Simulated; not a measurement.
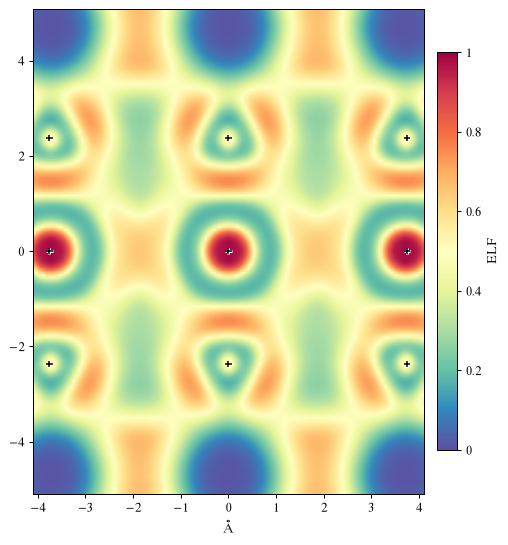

The electron localisation function on a plane through atoms (crosses mark nuclei in the plane).

Theory: DFT, PBE, PAW with the program's default frozen-core files, scalar-relativistic.

Candidates:
A. CdTe, a = 4.54 Å, b = 4.54 Å, c = 7.60 Å, α = 90.00°, β = 90.00°, γ = 120.00°. Space group P6₃mc; a structure from a database of computed crystals, not necessarily the ambient phase; changed on purpose from its base cell (equal xx and yy strain of -2 %, PAW files); computed pressure about 3 GPa in this cell.
B. CoSi2, a = 3.76 Å, b = 3.76 Å, c = 9.48 Å, α = 90.00°, β = 90.00°, γ = 120.00°. Space group R-3m; changed on purpose from its base cell (equal xy, yz and zx shear strains of +2 %, PAW files); the program warned that a starting moment wasn't kept; spin-polarised, but the moments vanished.
C. Ni, a = 2.48 Å, b = 2.48 Å, c = 6.25 Å, α = 90.00°, β = 90.00°, γ = 120.00°. Space group R-3m; changed on purpose from its base cell (equal xy, yz and zx shear strains of +2 %, PAW files); computed pressure about −3 GPa in this cell; spin-polarised.

### Which system is this?

Candidate B: CoSi2 on the (100) plane of the conventional cell, which holds Co and Si. Co–Si (2.37 Å): the ELF peaks at about 0.75 in the valence shell of Si, 0.9 Å from its nucleus, and is about 0.50 at the midpoint.

Run times: 3 timed runs behind this took 11 to 18 s of wall time each, on one thread of Intel Xeon 6975P-C (Granite Rapids). Launch command of the longest: `dft run input.yaml --threads 1 --pin off --max-ram 3072MiB --backend cpu --events-out ev --progress --plain --runs-dir out`. The hosts were shared with other jobs. The program was a development build.
